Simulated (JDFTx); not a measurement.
# Band-structure run of TiS2

System: TiS2 (3 atoms in the cell).
Method: Kohn-Sham DFT of a periodic cell, PBE, PseudoDojo-SR-PBE-0.5-standard, no spin polarisation (JDFTx 1.7.0 (patched build)).

The structure derives from an entry of the Crystallography Open Database.

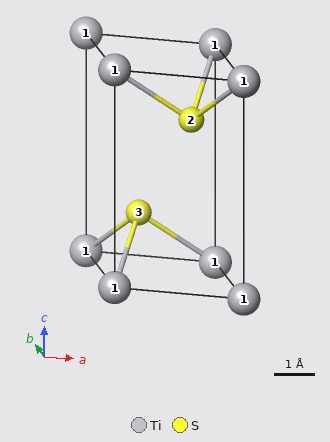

Fig. 1: The input geometry (ball-and-stick view of the cell of the calculation, seen slightly off an axis; atoms are numbered from 1 in the order of the input). Near neighbours in the crystal (not all of them lie inside the picture): Ti has 6 S at 2.43 Å; S has 3 Ti at 2.43 Å.

## Input
```
lattice \
    6.4477455372    -3.2238727686     0.0000000000 \
    0.0000000000     5.5839114323     0.0000000000 \
    0.0000000000     0.0000000000    10.7619902797
coords-type Cartesian
ion Ti     0.0000000000     0.0000000000     0.0000000000 1
ion S      3.2238727689     1.8613038106     8.0714927098 1
ion S     -0.0000000003     3.7226076218     2.6904975699 1

ion-species pseudo/Ti.upf
ion-species pseudo/S.upf
elec-cutoff 42 336
elec-ex-corr gga-PBE
elec-smearing Fermi 0.0018374661
elec-n-bands 18
electronic-minimize nIterations 30 energyDiffThreshold 1e-06
davidson-band-ratio 1.3
forces-output-coords Cartesian
include path.kpoints
symmetries none
fix-electron-density run.$VAR

dump-name bands.$VAR
dump End Ecomponents EigStats BandEigs Kpoints Forces
```

## File path.kpoints
```
kpoint +0.0000000000 +0.0000000000 +0.0000000000 0.020000000000
kpoint +0.0833333333 +0.0000000000 +0.0000000000 0.020000000000
kpoint +0.1666666667 +0.0000000000 +0.0000000000 0.020000000000
kpoint +0.2500000000 +0.0000000000 +0.0000000000 0.020000000000
kpoint +0.3333333333 +0.0000000000 +0.0000000000 0.020000000000
kpoint +0.4166666667 +0.0000000000 +0.0000000000 0.020000000000
kpoint +0.5000000000 +0.0000000000 +0.0000000000 0.020000000000
kpoint +0.4444444444 +0.1111111111 +0.0000000000 0.020000000000
kpoint +0.3888888889 +0.2222222222 +0.0000000000 0.020000000000
kpoint +0.3333333333 +0.3333333333 +0.0000000000 0.020000000000
kpoint +0.2916666667 +0.2916666667 +0.0000000000 0.020000000000
kpoint +0.2500000000 +0.2500000000 +0.0000000000 0.020000000000
kpoint +0.2083333333 +0.2083333333 +0.0000000000 0.020000000000
kpoint +0.1666666667 +0.1666666667 +0.0000000000 0.020000000000
kpoint +0.1250000000 +0.1250000000 +0.0000000000 0.020000000000
kpoint +0.0833333333 +0.0833333333 +0.0000000000 0.020000000000
kpoint +0.0416666667 +0.0416666667 +0.0000000000 0.020000000000
kpoint +0.0000000000 +0.0000000000 +0.0000000000 0.020000000000
kpoint +0.0000000000 +0.0000000000 +0.1666666667 0.020000000000
kpoint +0.0000000000 +0.0000000000 +0.3333333333 0.020000000000
kpoint +0.0000000000 +0.0000000000 +0.5000000000 0.020000000000
kpoint +0.0714285714 +0.0000000000 +0.5000000000 0.020000000000
kpoint +0.1428571429 +0.0000000000 +0.5000000000 0.020000000000
kpoint +0.2142857143 +0.0000000000 +0.5000000000 0.020000000000
kpoint +0.2857142857 +0.0000000000 +0.5000000000 0.020000000000
kpoint +0.3571428571 +0.0000000000 +0.5000000000 0.020000000000
kpoint +0.4285714286 +0.0000000000 +0.5000000000 0.020000000000
kpoint +0.5000000000 +0.0000000000 +0.5000000000 0.020000000000
kpoint +0.4583333333 +0.0833333333 +0.5000000000 0.020000000000
kpoint +0.4166666667 +0.1666666667 +0.5000000000 0.020000000000
kpoint +0.3750000000 +0.2500000000 +0.5000000000 0.020000000000
kpoint +0.3333333333 +0.3333333333 +0.5000000000 0.020000000000
kpoint +0.2962962963 +0.2962962963 +0.5000000000 0.020000000000
kpoint +0.2592592593 +0.2592592593 +0.5000000000 0.020000000000
kpoint +0.2222222222 +0.2222222222 +0.5000000000 0.020000000000
kpoint +0.1851851852 +0.1851851852 +0.5000000000 0.020000000000
kpoint +0.1481481481 +0.1481481481 +0.5000000000 0.020000000000
kpoint +0.1111111111 +0.1111111111 +0.5000000000 0.020000000000
kpoint +0.0740740741 +0.0740740741 +0.5000000000 0.020000000000
kpoint +0.0370370370 +0.0370370370 +0.5000000000 0.020000000000
kpoint +0.0000000000 +0.0000000000 +0.5000000000 0.020000000000
kpoint +0.5000000000 +0.0000000000 +0.5000000000 0.020000000000
kpoint +0.5000000000 +0.0000000000 +0.3333333333 0.020000000000
kpoint +0.5000000000 +0.0000000000 +0.1666666667 0.020000000000
kpoint +0.5000000000 +0.0000000000 +0.0000000000 0.020000000000
kpoint +0.3333333333 +0.3333333333 +0.0000000000 0.020000000000
kpoint +0.3333333333 +0.3333333333 +0.1250000000 0.020000000000
kpoint +0.3333333333 +0.3333333333 +0.2500000000 0.020000000000
kpoint +0.3333333333 +0.3333333333 +0.3750000000 0.020000000000
kpoint +0.3333333333 +0.3333333333 +0.5000000000 0.020000000000
```

Command:
```bash
jdftx -c 1 -i bands.in -o bands.out
```

## Output
```
*************** JDFTx 1.7.0 (patched build) ***************

Input parsed successfully to the following command list (including defaults):
[... the input with its defaults ...]

---------- Initializing the Grid ----------
R =
[      6.44775     -3.22387            0  ]
[            0      5.58391            0  ]
[            0            0       10.762  ]
unit cell volume = 387.471
G =
[   0.974478   0.562615         -0  ]
[          0    1.12523          0  ]
[          0         -0   0.583831  ]
Minimum fftbox size, Smin = [  56  56  92  ]
Chosen fftbox size, S = [  56  56  96  ]

---------- Initializing tighter grid for wavefunction operations ----------
R =
[      6.44775     -3.22387            0  ]
[            0      5.58391            0  ]
[            0            0       10.762  ]
unit cell volume = 387.471
G =
[   0.974478   0.562615         -0  ]
[          0    1.12523          0  ]
[          0         -0   0.583831  ]
Minimum fftbox size, Smin = [  40  40  64  ]
Chosen fftbox size, S = [  40  40  64  ]

---------- Exchange Correlation functional ----------
Initalized PBE GGA exchange.
Initalized PBE GGA correlation.

---------- Setting up pseudopotentials ----------
Width of ionic core gaussian charges (only for fluid interactions / plotting) set to 0

Reading pseudopotential file 'pseudo/Ti.upf':
  'Ti' pseudopotential, 'PBE' functional
  Generated using ONCVPSP code by D. R. Hamann
  12 valence electrons, 4 orbitals, 6 projectors, 1001 radial grid points, with lMax = 2
    3S    l: 0   occupation:  2.0   eigenvalue: -2.301740
    3P    l: 1   occupation:  6.0   eigenvalue: -1.428110
    3D    l: 2   occupation:  2.0   eigenvalue: -0.156511
    4S    l: 0   occupation:  2.0   eigenvalue: -0.164159
  Core radius for overlap checks: 1.61 bohrs.

Reading pseudopotential file 'pseudo/S.upf':
  'S' pseudopotential, 'PBE' functional
  Generated using ONCVPSP code by D. R. Hamann
  6 valence electrons, 2 orbitals, 6 projectors, 1001 radial grid points, with lMax = 2
    3S    l: 0   occupation:  2.0   eigenvalue: -0.634163
    3P    l: 1   occupation:  4.0   eigenvalue: -0.257567
  Core radius for overlap checks: 1.43 bohrs.

Initialized 2 species with 3 total atoms.

Folded 50 k-points by 1x1x1 to 50 k-points.

---------- Setting up k-points, bands, fillings ----------
No reducable k-points.
Computing the number of bands and number of electrons
Calculating initial fillings.
nElectrons:  24.000000   nBands: 18   nStates: 50

----- Setting up reduced wavefunction bases (one per k-point) -----
average nbasis = 5039.620 , ideal nbasis = 5037.406

---------- Setting up ewald sum ----------
Optimum gaussian width for ewald sums = 2.421788 bohr.
Real space sum over 1521 unit cells with max indices [  6  6  4  ]
Reciprocal space sum over 2873 terms with max indices [  6  6  8  ]

---------- Allocating electronic variables ----------
Reading n from file 'run.n' ... done
Initializing wave functions:  linear combination of atomic orbitals

----------- Band structure minimization -------------
Minimization will be done independently for each quantum number.

---- Minimization of quantum number:     0  [ +0.0000000 +0.0000000 +0.0000000 ]  0.040000000 ----
BandDavidson: Iter:   0  Eband: -0.052087568123617
BandDavidson: Iter:   1  Eband: -0.056915911563521  dEband: -4.828343e-03
BandDavidson: Iter:   2  Eband: -0.058048825408691  dEband: -1.132914e-03
BandDavidson: Iter:   3  Eband: -0.058631023854925  dEband: -5.821984e-04
[... 850 lines of inner loops ...]
BandDavidson: Iter:   8  Eband: -0.063313813807553  dEband: -2.516293e-06
BandDavidson: Iter:   9  Eband: -0.063314789911434  dEband: -9.761039e-07
BandDavidson: Converged (dEband<1.000000e-06)
	FillingsUpdate:  mu: +0.290015313  nElectrons: 24.000000
WARNING: these k-points are no uniform mesh, so that mu and the fillings of partly filled bands are only those of these points: take mu from the calculation that made the density or potential.

Dumping 'bands.eigStats' ...
	eMin: -1.831060 at state 0 ( [ +0.000000 +0.000000 +0.000000 ] spin 0 )
	HOMO: +0.289882 at state 42 ( [ +0.500000 +0.000000 +0.333333 ] spin 0 )
	mu  : +0.290015
	LUMO: +0.290078 at state 0 ( [ +0.000000 +0.000000 +0.000000 ] spin 0 )
	eMax: +0.599004 at state 36 ( [ +0.148148 +0.148148 +0.500000 ] spin 0 )
	HOMO-LUMO gap: +0.000196
	Optical gap  : +0.003523 at state 0 ( [ +0.000000 +0.000000 +0.000000 ] spin 0 )
Done!
```

## Summary

```tsv
quantity	value
outcome	converged
space group (tolerance 0.01 Å)	P-3m1 (164)
electrons treated	24
Fermi energy of the self-consistent step	7.830 eV
gap on the band path	0.00 eV
hardware	1 thread of Arm Neoverse V2, 24 GiB of memory available, shared host
wall time	63 s
peak memory	0.15 GiB
```
